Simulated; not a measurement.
```
Co Na O
1.0
     2.88137    0.00000    0.00000
    -1.44068    2.49534    0.00000
     0.00000    0.00000   15.43997
Co Na O
3 3 6
Direct
  0.33333 0.66667 0.16667
  0.00000 0.00000 0.50000
  0.66667 0.33333 0.83333
  0.00000 0.00000 0.00000
  0.66667 0.33333 0.33333
  0.33333 0.66667 0.66667
  0.66667 0.33333 0.10274
  0.33333 0.66667 0.43607
  0.00000 0.00000 0.76941
  0.00000 0.00000 0.23059
  0.66667 0.33333 0.56393
  0.33333 0.66667 0.89726
```

Space group R-3m; a structure from a database of computed crystals, not necessarily the ambient phase; computed pressure about 6 GPa in this cell; the program warned that a starting moment wasn't kept; spin-polarised, but the moments vanished.

The calculation used Kohn-Sham DFT of a periodic cell, PBE, built-in PAW.

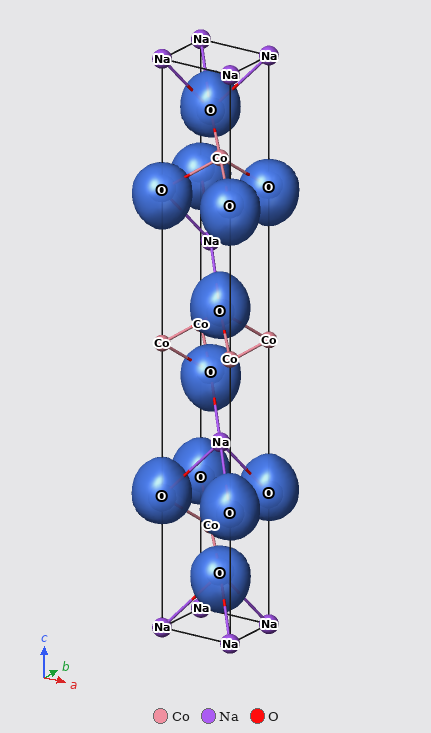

NaCoO2. Isosurface of the ELF at 0.7 (blue), seen slightly off an axis. Only the valence region is drawn (cores and ρ < 0.01 e/Å³ removed). Sticks mark near contacts.

Core electrons are frozen (PAW), and the valence fields are smoothed inside the atomic spheres.

### What do the ELF domains correspond to?

The surface consists of six regions wrapped around O (the valence shell of each), counted in one cell of 12 atoms. Regions shared between cells count once. Along the contacts the grid gives the following. Co–O (1.93 Å): the ELF peaks at about 0.85 in the valence shell of O, 0.7 Å from its nucleus, and is about 0.25 at the midpoint (no shared electron pair shows on this line). Na–O (2.30 Å): the ELF is about 0.10 at the midpoint; a closed-shell, largely ionic contact.

Timing: a run of the PBE single point behind this (4 atoms in its input) took 15 s of wall time on 2 threads of Arm Neoverse V1, with a peak memory of 0.47 GiB. Command: `dft run input.yaml --threads 2 --pin off --max-ram 5632MiB --backend cpu --events-out ev --progress --plain --runs-dir out`. The host was shared, and the program was a development build.
